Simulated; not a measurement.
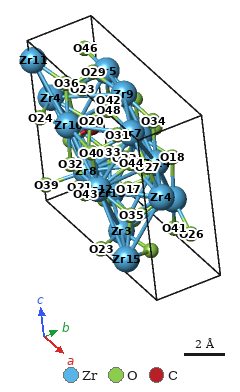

Starting structure of a defect cell of composition Zr$_{16}$CO$_{32}$ (cell charge +3). A ball-and-stick model of the cell of the calculation (origin shifted), seen slightly off an axis.

Case: C interstitial, charge +3, atoms relaxed at the host's cell.

These are results of DFT PBE, scalar-relativistic, plane waves, PAW, not measurements.

Settings: plane-wave cutoff 420 eV; k-point mesh 2 × 2 × 2; occupations gaussian; smearing width 0.01 eV; mesh shifted by (0.5, 0.5, 0.5); collinear spin; atoms relaxed in a fixed cell; force threshold 0.025 eV/Å; at most 45 steps.

```xyz
49
Lattice="5.3238 -5.0981 -5.1280 -5.3238 -5.0981 5.1280 -5.3238 5.0981 -5.1280" Properties=species:S:1:pos:R:3 pbc="T T T"
Zr    0.1924   -1.3234   -1.3033
Zr    0.1507   -1.1695   -6.3250
Zr    0.1867   -6.4956   -1.2611
Zr   -5.2454   -1.0954   -1.1329
Zr   -2.4939    1.4682   -6.4121
Zr    2.7499   -3.7091   -6.4885
Zr   -2.5361   -3.7289   -6.3915
Zr   -2.1253   -3.8562   -1.2666
Zr   -5.6164   -3.7747   -4.0000
Zr   -5.5272   -3.7770    1.3387
Zr   -5.4276    1.4010   -3.8134
Zr   -0.1318   -3.6590   -3.9185
Zr   -2.8145   -6.4639    1.2800
Zr   -8.1439   -1.3209    1.2835
Zr    2.7172   -6.2097   -3.5434
Zr   -2.7802   -1.2569   -3.9076
O     1.2262   -2.7526   -2.5347
O    -4.1421    2.4712   -2.5322
O    -4.0944   -2.6868    2.5426
O    -4.3557   -3.0554   -2.2431
O    -3.3468   -5.4407    3.1167
O    -3.3300   -5.4240   -1.9193
O     1.9038   -5.3951   -1.8732
O    -3.4560   -0.3919   -2.0979
O    -1.0427    0.0464   -7.5969
O    -0.7851    0.3054   -2.0787
O    -6.0618    0.4005   -2.0076
O    -0.6317   -4.8395   -2.1321
O    -6.7576   -2.3977   -2.6033
O    -1.4681   -7.4989   -2.5964
O    -1.4629   -2.4725   -7.6832
O    -1.4511   -2.4010   -2.6111
O    -4.6344   -5.5751    0.7446
O    -4.5385   -5.3867   -4.6554
O     0.8406   -5.4684   -4.5409
O    -4.5829   -0.3302   -4.5728
O    -1.2709   -7.4647   -0.0684
O    -6.5435   -2.3334    0.0166
O    -1.1384   -2.3921   -0.0074
O    -1.2341   -2.3348   -5.1610
O     3.3989   -4.7765   -4.8079
O    -1.8624    0.3080   -4.7216
O    -1.8444   -4.7983    0.5442
O    -1.8272   -4.7929   -4.6391
O     1.4277   -2.7537   -5.1289
O    -3.8305    2.3855   -5.0933
O    -3.9581   -3.0674   -0.1300
O    -3.8905   -2.7312   -5.0063
C    -4.6460   -3.6692   -1.1001
```

### Predict the outcome.

Over 12 accepted moves (16 points after the start) the energy falls by 1.674 eV per cell of the calculation. The largest force component goes from 1.8 to 0.015 eV/Å. The line search rejected the trial steps at points 8, 11, 13 of the run, counted from 0. 1 step only repeated the SCF at the same geometry. O22 moves most: 0.65 Å along [−3 −1 1]. By element the largest moves are O 0.65 Å, C 0.49 Å, Zr 0.28 Å. The cell doesn't change. Near-neighbour distances that change, for instance: O22–C49 2.341 → 1.376 Å, Zr14–O22 2.226 → 2.845 Å, Zr2–Zr8 3.887 → 4.290 Å, Zr8–Zr14 3.701 → 4.066 Å. New bonds form, among them: O22–C49 (2.34 → 1.38 Å). Bond angles that change, for instance: Zr2–O18–Zr14 103.8° → 121.1°, Zr10–O47–C49 88.5° → 105.3°, Zr2–O22–Zr14 108.1° → 93.4°. Cost: 16 min on 4 threads of Intel(R) Xeon(R) Platinum 8375C CPU @ 2.90GHz (Ice Lake), with other jobs on the host, peak memory 3.1 GiB.

After the run, drawn alike:

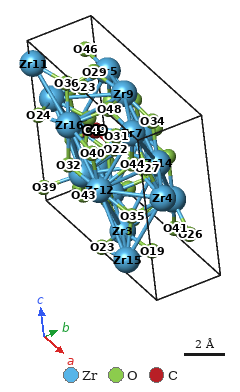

Limits of the set-up: the cell is charged, on a uniform background, and energies carry no finite-size correction.
